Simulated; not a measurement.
System: TaN, space group P-6m2 (No. 187).

Structure:
```yaml
crystal:
  lattice:
    - [2.93800, 0.00000, 0.00000]
    - [-1.46900, 2.54438, 0.00000]
    - [0.00000, 0.00000, 2.88300]
  atoms:
    - { symbol: Ta, position: [0.33333, 0.66667, 0.50000] }
    - { symbol: N, position: [0.00000, 0.00000, 0.00000] }
```

How it was computed, with an electronic-structure code: all atoms of one element of a crystal moved along a line, all else fixed, by plane-wave density functional theory with PAW datasets, free energies less that of the undisturbed cell; scalar-relativistic. Level: r2SCAN, no spin polarisation.

- wave cutoff: 500 eV
- k mesh: 18×18×16
- occupations: Gaussian
- smearing width: 0.15 eV
- k shift: (0, 0, 0) (mesh steps)
- start: as given
- moved element: Ta
- direction: (0, −0.762, −0.6476) (Cartesian unit vector)

Describe the result: the energy change against displacement. The displacement takes the values −0.1000, −0.0750, −0.0500, −0.0250, 0.0000, 0.0250, 0.0500, 0.0750, 0.0875, 0.1000 Å.

The energy rises on both sides of the starting structure, which is therefore the lowest of these points. The energy change is 0.0687 eV/cell at displacement −0.1000 Å and 0.0706 eV/cell at 0.1000 Å; the lowest computed point is at displacement 0.0000 Å (0.0000 eV/cell), in a single well. The harmonic force constant k (E = k x²/2 near the start) is 13.8 eV/Å².

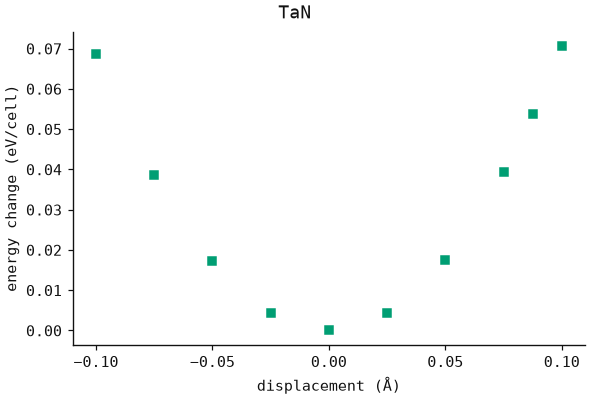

Note: reference crystal is not relaxed.

Time and hardware: 10 of the runs behind this (r2SCAN single point; inputs of 2 atoms) needed 29 s to 2 min of wall time each (median 82 s), on one thread of Arm Neoverse V1. Launch command: `dft run input.yaml --threads 1 --pin off --max-ram 2560MiB --backend cpu --events-out ev --progress --plain --runs-dir out`. The hosts were shared with other jobs. The program was a development build.
